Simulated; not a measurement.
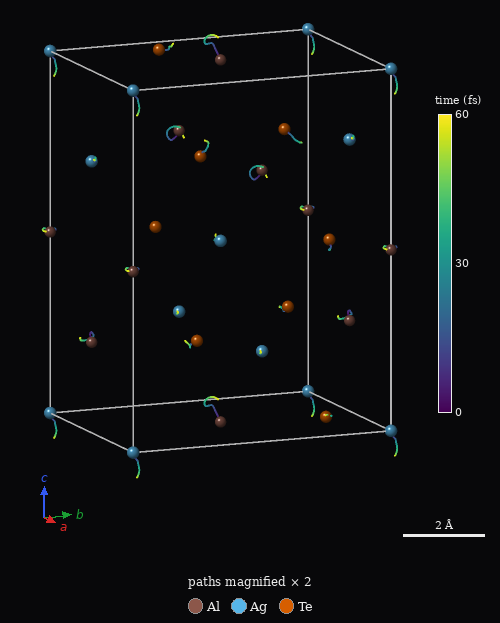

Molecular dynamics of a 16-atom cell of AlAgTe$_{2}$ (set up in I-42d), 60 fs long. Lines trace each atom's path, coloured by time; spheres stand at the starting positions. The excursions are magnified 2 times. Seen slightly off an axis in the simulation cell.

Theory: DFT PBE, scalar-relativistic, plane waves, PAW. Run with plane-wave cutoff 420 eV; k-point mesh 2 × 2 × 2; Fermi-Dirac smearing 0.155 eV; volume 1.06 times that of the reference cell; Langevin thermostat (NVT); set temperature 1800 K; time step 3 fs; friction 0.05 per fs.

Q: How do the atoms move?

A: Root-mean-square distances from the starting positions over the second half, with the common drift of all atoms taken out: Ag 0.22 Å, Al 0.20 Å, Te 0.16 Å. The run lasts only 60 fs, too short to tell vibration from diffusion. The mean temperature in the second half is 1369 K (standard deviation 263 K). The potential energy in the second half lies on average 66.6 meV per atom above the first frame. The mean pressure there is 1.8 GPa.

Cost: 94 s on 4 threads of Intel(R) Xeon(R) Platinum 8375C CPU @ 2.90GHz (Ice Lake) (shared host), peak memory 1.7 GiB.
